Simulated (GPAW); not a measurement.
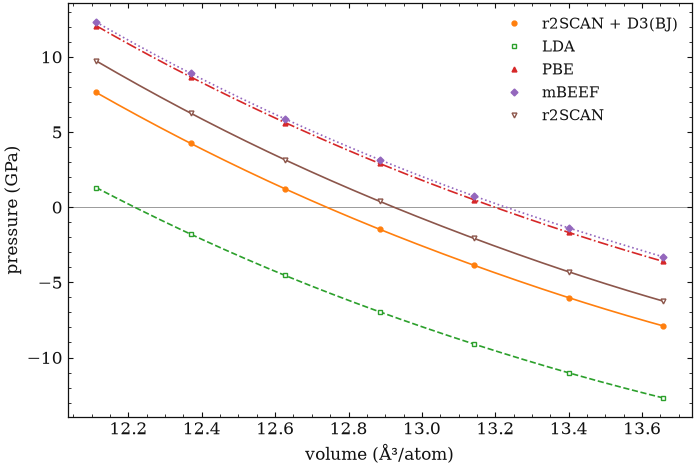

The figure shows the pressure against volume, with one curve for each functional, for Cu₂O (space group Pn-3m).

Computed with GPAW 26.7.0: PAW DFT in plane waves, on a grid or in atomic orbitals, no spin polarisation; energies at scaled volumes of the given cell, shape and fractions fixed, counted from the fit's minimum, third-order Birch-Murnaghan fit. All runs: no spin polarisation.

| setting | value |
| --- | --- |
| k mesh | 5×5×5 |
| occupations | Fermi–Dirac |
| smearing width | 0.05 eV |
| wave cutoff | 800 eV |

Settings that differ: r2SCAN + D3(BJ): potentials GPAW-PAW-data-sets-(gpaw-data-1.2.1); LDA: potentials GPAW-PAW-data-sets-(gpaw-data-1.2.1); PBE: potentials JTH-PAW-2.0; mBEEF: potentials GPAW-PAW-data-sets-(gpaw-data-1.2.1); r2SCAN: potentials GPAW-PAW-data-sets-(gpaw-data-1.2.1).

### Order the curves by fitted equilibrium volume, smallest first.

LDA 12.281, r2SCAN + D3(BJ) 12.814, r2SCAN 12.999, PBE 13.257, mBEEF 13.329 Å³/atom.

### Order the curves by fitted bulk modulus, smallest first.

mBEEF 106.5, PBE 113.8, r2SCAN 127.1, r2SCAN + D3(BJ) 131.9, LDA 145.3 GPa.

### For r2SCAN + D3(BJ): read off the course of the pressure.

It falls from 7.64 GPa at volume 12.11 Å³/atom to −7.90 GPa at 13.66 Å³/atom, and changes sign near 12.74 Å³/atom.

Keep in mind: the fit and the printed pressures may not fully agree, or the minimum may lie near the end of the range (r2SCAN + D3(BJ), mBEEF, r2SCAN); outside data set cut short (PBE).

Wall-clock times with 6 atoms in the input: LDA equation of state, 2.5 min; PBE equation of state, 5.4 min; r2SCAN equation of state, 7.2 min; r2SCAN+D3(BJ) equation of state, 12 min; mBEEF equation of state, 12 min. They ran on one thread of various Intel Xeon processors. The times give a sense of scale, and aren't a controlled comparison. The hosts were shared with other jobs, which can slow a run.
